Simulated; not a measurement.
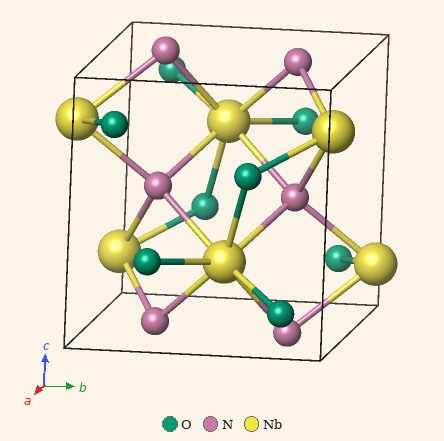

Shown here is a ball-and-stick view of the crystal, taken slightly off an axis. One conventional unit cell is outlined, and atoms on its boundary appear in each equivalent place. Cell: a = 5.05 Å, b = 5.11 Å, c = 5.27 Å, α = 90.00°, β = 100.23°, γ = 90.00°.

Origin: a structure as deposited in the Crystallography Open Database, scaled to 104.6 % of the listed volume; unrelaxed. It went into a calculation with the program.

### Explain the picture.

This is NbNO. Its lattice is primitive monoclinic, its space group P2_1/c (No. 14). In the cell are 4 Nb, 4 N, 4 O, which makes 4 formula units. Each O has three Nb at about 2.0 to 2.2 Å. The N atoms are each bonded to four Nb at about 2.1 to 2.2 Å. The Nb atoms are each bonded to four N and three O (about 2.1 to 2.2 Å to N, 2.0 to 2.2 Å to O). Some metal-metal contacts may not be counted. The bonds build a three-dimensional framework.

Theory: DFT, PAW plane waves, PBEsol. Numerical settings: wavefunction cutoff 420 eV, a 5×5×5 grid in reciprocal space, Fermi-Dirac smearing of 0.01 eV, no spin polarisation.

### Classify it as metallic or gapped, with the value.

A semiconductor at this level, with a gap of 1.48 eV on the k-mesh.

### What charge does Bader's analysis assign to each element?

Nb +2.52 e; N -1.39 e; O -1.14 e.

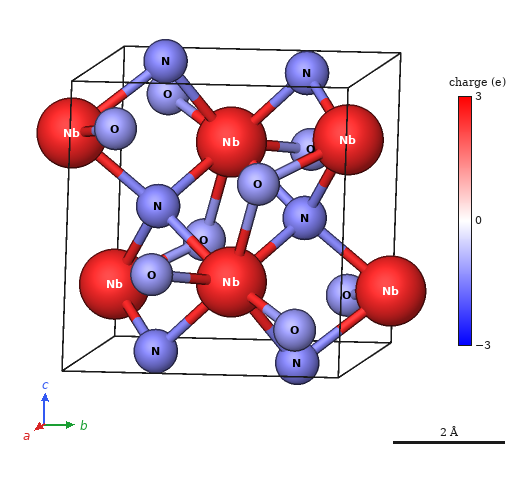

The atoms coloured by those charges. The run's cell of 12 atoms is drawn.

### Is this the optimised geometry for these settings?

No. The largest force is 0.62 eV/Å, on Nb. The pressure is -14.3 GPa, so the cell would contract.

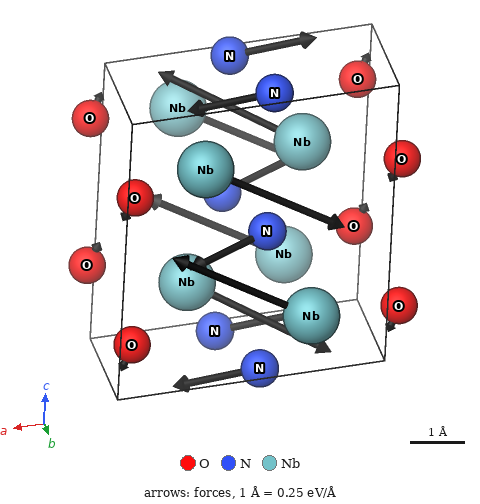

The forces as arrows. The run's cell of 12 atoms is drawn.

The run behind this (12 atoms in its input) needed 2.2 min (wall time) on one thread (processor not recorded). The program was a development build.
